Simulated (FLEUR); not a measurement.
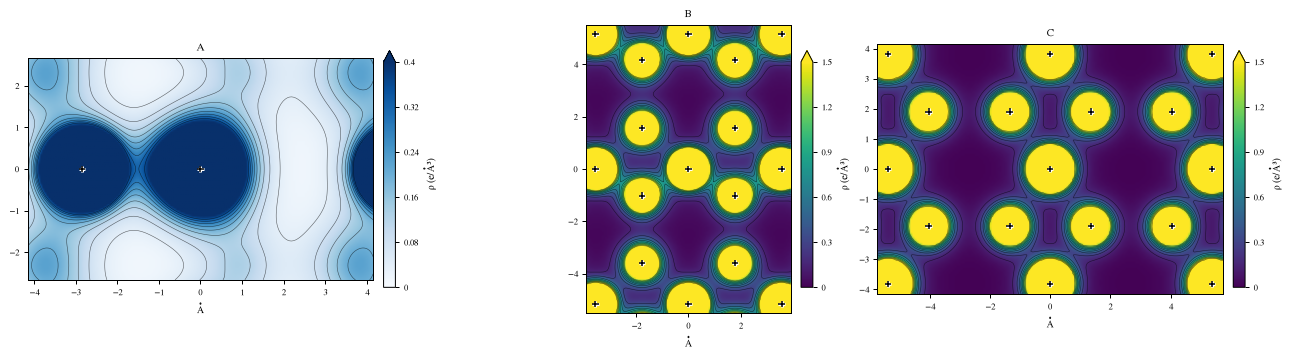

The total electron density of 3 systems, each on a plane through atoms (crosses mark nuclei in the plane).

Level of theory: Kohn-Sham DFT of a periodic cell, PBEsol, all-electron (FLEUR MaX-R8.1 (later development tree)).

System 1: HfO₂, the (010) plane of the conventional cell. Space group P4₂/nmc; a structure from a database of computed crystals, not necessarily the ambient phase.

```cif
data_structure
_symmetry_space_group_name_H-M 'P 1'
_symmetry_Int_Tables_number 1
_cell_length_a 3.5580
_cell_length_b 3.5580
_cell_length_c 5.1719
_cell_angle_alpha 90.000
_cell_angle_beta 90.000
_cell_angle_gamma 90.000
_cell_volume 65.47
loop_
_atom_site_label
_atom_site_type_symbol
_atom_site_fract_x
_atom_site_fract_y
_atom_site_fract_z
_atom_site_occupancy
Hf1 Hf 0.00000 0.00000 0.00000 1
Hf2 Hf 0.50000 0.50000 0.50000 1
O1 O 0.00000 0.50000 0.19721 1
O2 O 0.50000 0.00000 0.30279 1
O3 O 0.50000 0.00000 0.80279 1
O4 O 0.00000 0.50000 0.69721 1
```

System 2: CdTe, the (11̄0) plane of the conventional cell. Space group P6₃mc; a structure from a database of computed crystals, not necessarily the ambient phase.

```
CELL_PARAMETERS angstrom
4.63327 0.00000 0.00000
-2.31663 4.01253 0.00000
0.00000 0.00000 7.60243
ATOMIC_POSITIONS crystal
Te 0.66667 0.33333 0.87464
Te 0.33333 0.66667 0.37464
Cd 0.66667 0.33333 0.50036
Cd 0.33333 0.66667 0.00036
```

System 3: CdF₂, the (011) plane of the conventional cell. Space group Fm-3m.

Which map belongs to which system?

Answer. Panel A is system 2, CdTe: the plane holds Te and Cd. Cd–Te (2.85 Å): ρ at the midpoint is about 0.33 e/Å³. Panel B is system 1, HfO₂: the plane holds Hf and O. Hf–O (2.05 Å): ρ at the midpoint is about 0.78 e/Å³. Panel C is system 3, CdF₂: the plane holds Cd and F. Cd–F (2.33 Å): ρ at the midpoint is about 0.32 e/Å³.

Wall time of the runs: PBEsol single point (2 runs, 3 to 6 atoms), 25 to 90 s each; PBEsol band structure (4 atoms), 2.7 min. They ran on 4 MPI ranks of AMD EPYC 9R45 (Zen 5) or Intel Xeon Platinum 8488C (Sapphire Rapids). Launch command of the longest: `inpgen -f crystal.txt -profile fastHighL; mpirun -n 4 fleur_MPI -pe_per_kpt 1; mpirun -n 4 fleur_MPI -pe_per_kpt 1 (bands)`. Each time covers all that its run computed. The hosts were shared with other jobs, which can slow a run.
